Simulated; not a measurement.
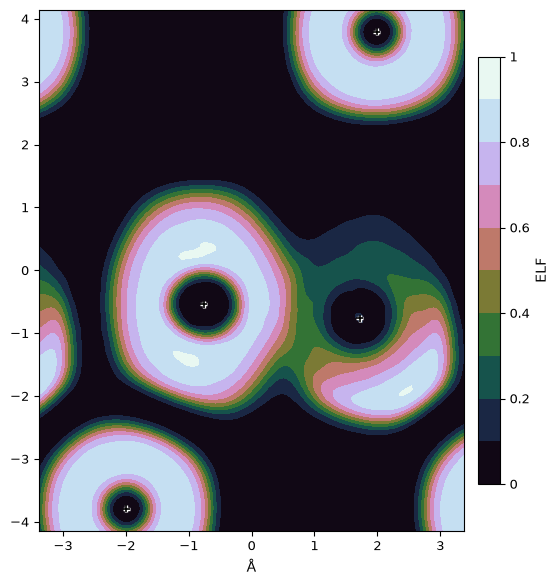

The ELF on a plane through atoms (crosses mark nuclei in the plane).

Level of theory: DFT, r2SCAN+rVV10, plane waves, PAW.

Candidates:
A. CsGeI$_{3}$, a = 8.32 Å, b = 8.32 Å, c = 11.76 Å, α = 90.00°, β = 90.00°, γ = 90.00°. Space group I4/mcm; a structure from a database of computed crystals, not necessarily the ambient phase; started from the SrTiO3-140 prototype, which need not be the ambient phase.
B. La$_{2}$NCl$_{3}$, a = 5.79 Å, b = 5.79 Å, c = 20.17 Å, α = 90.00°, β = 90.00°, γ = 120.00°. Space group R-3m; a structure from a database of computed crystals, not necessarily the ambient phase; started from the Mg2SiNi3-166 prototype, which need not be the ambient phase.
C. RbGeBr$_{3}$, a = 6.07 Å, b = 7.34 Å, c = 7.87 Å, α = 90.00°, β = 105.39°, γ = 90.00°. Space group P2₁/m; a structure from a database of computed crystals, not necessarily the ambient phase; started from the database structure prototype, which need not be the ambient phase.

> Which system is this?

Candidate C: RbGeBr$_{3}$ on the (010) plane of the conventional cell, which holds Rb, Ge and Br. Ge–Br (2.49 Å): the ELF is about 0.65 at the midpoint. Rb–Br (3.48 Å): the ELF is about 0.05 at the midpoint (an ionic contact with no shared pair).

Run times: 3 timed runs behind this (r2SCAN+rVV10 single point; inputs of 6 to 10 atoms) took 44 s to 1.8 min of wall time each, on 2 to 4 threads of various Arm Neoverse processors. Launch command of the longest: `dft run input.yaml --threads 4 --pin off --max-ram 4608MiB --backend cpu --events-out ev --progress --plain --runs-dir out`. The hosts were shared, and the program was a development build.
